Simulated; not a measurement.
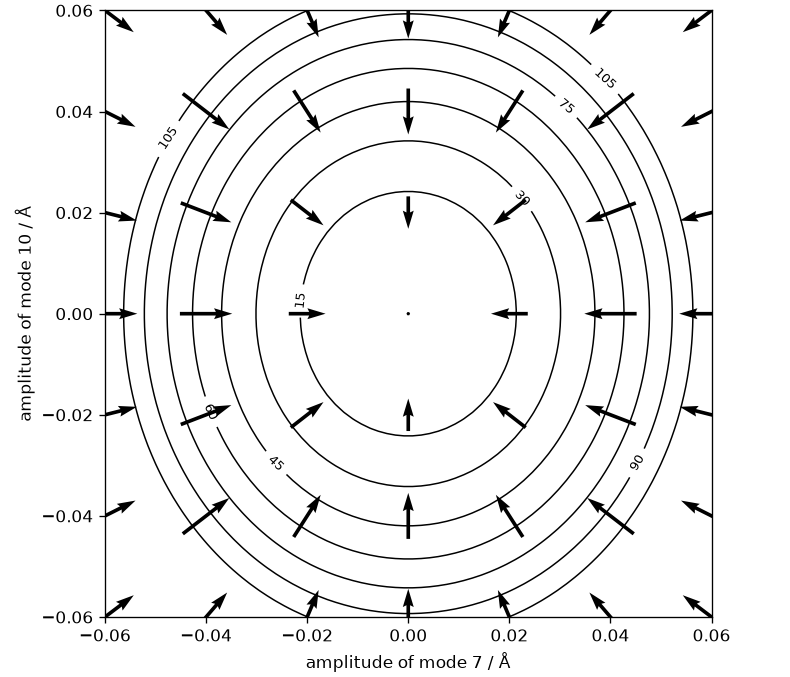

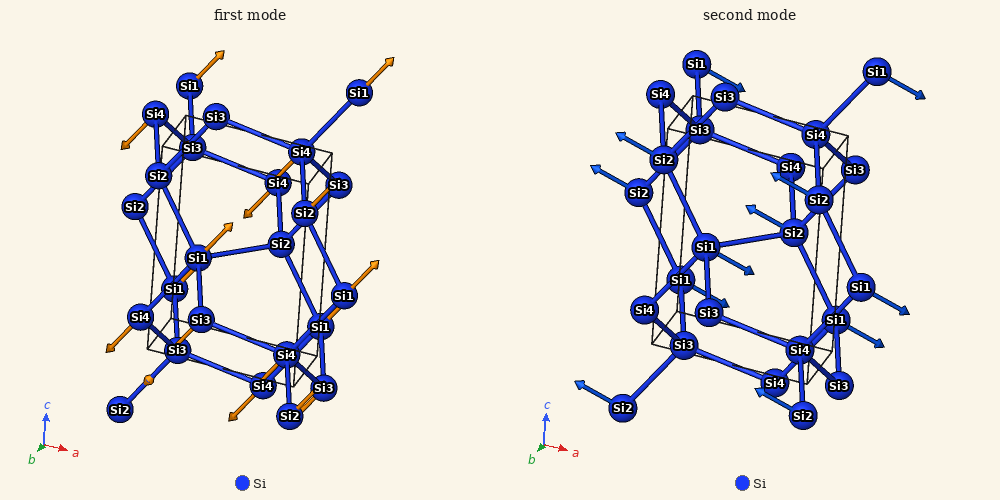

Energy landscape of Si (I4/mmm, No. 139; 4 atoms in the cell). The energy is mapped over two normal modes frozen in (zone-centre modes of the 4-atom cell of this scan). First axis: amplitude of mode 7 (398 cm⁻¹), largest displacement. Second axis: amplitude of mode 10 (497 cm⁻¹), largest displacement. Nothing is relaxed (the cell and all other modes fixed). The grid has 7 × 7 points; 16 points were computed and 33 follow by symmetry. Points are written as (first, second). All energies are given in meV per cell relative to the lowest grid point. The band gap closes in part of the range. These are results of DFT LDA, scalar-relativistic, plane waves, PAW, not measurements. Settings: cutoff 420 eV, k-mesh 10×10×10, gaussian smearing 0.03 eV, no spin polarisation.

In the figure: contour lines labelled in meV (none above 105), arrows along the force (downhill), their lengths compressed. Between grid points the surface is interpolated. The second picture is the structure at the lowest point

### What does the map say about the system?

The lowest grid point is at (0.00 Å, 0.00 Å). It is the only kind of minimum in the scanned range. The highest grid point, (−0.06 Å, −0.06 Å), lies 211 meV above the lowest.

The values on the grid:

```csv
"second ↓, first →",−0.06,−0.04,−0.02,0.00,0.02,0.04,0.06
0.06,211,145,105,92,105,145,211
0.04,160,93,54,41,54,93,160
0.02,130,63,23,10,23,63,130
0.00,120,53,13,0,13,53,120
−0.02,130,63,23,10,23,63,130
−0.04,160,93,54,41,54,93,160
−0.06,211,145,105,92,105,145,211
```

Time for the 16 points that were run: 22 min on 1 thread of Arm Neoverse N1, with other jobs on the host.

PAW datasets: the set soft_1.
